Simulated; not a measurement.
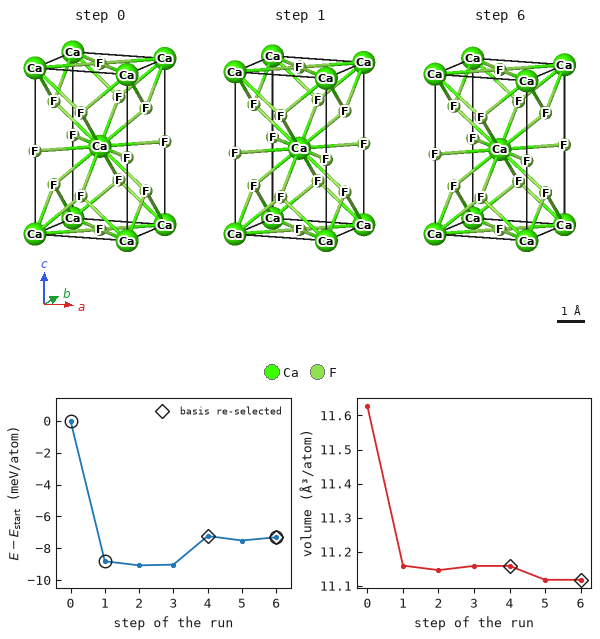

Frames of a relaxation of crystalline CaF$_{3}$ (set up in I4/mmm), marked on the history of the run. Style: ball-and-stick. Shown: the conventional cell (2 times the calculation's cell), slightly off an axis. Lengths and directions refer to the drawn axes.

Method: DFT PBEsol, scalar-relativistic, plane waves, PAW. (plane-wave cutoff 420 eV; k-point mesh 16 × 16 × 16; occupations gaussian; smearing width 0.1 eV; collinear spin; cell and atoms relaxed; force threshold 0.005 eV/Å; at most 80 steps)

### Describe the path.

The atoms keep their places relative to the cell (all moves are under 0.005 Å). Cell: a = b 3.799 → 3.787 Å (−0.3 %), c 6.445 → 6.202 Å (−3.8 %). Volume −4.4 %. Among the contacts that change: Ca–F 2.491 → 2.447 Å, Ca–F 2.686 → 2.678 Å. The space group stays I4/mmm (No. 139). After 4 accepted moves (6 points after the start) the energy has fallen by 7.3 meV per atom. All forces vanish by symmetry, so only the cell relaxes. Pressure: −3.58 GPa at the start and −0.03 GPa at the end. At 2 points the geometry stayed and the basis and grid were re-selected for the new cell (energy shift of 1.8 meV per atom at most each time). Cost: 11 min on 1 thread of Intel(R) Xeon(R) Processor @ 2.50GHz (Skylake/Cascade Lake) (shared host), peak memory 0.76 GiB. Energy changes below include the shifts from bases selected anew. From step 0 to 1: volume −4.0 %, energy −8.8 meV per atom. From step 1 to 6: volume −0.4 %, energy +1.5 meV per atom.
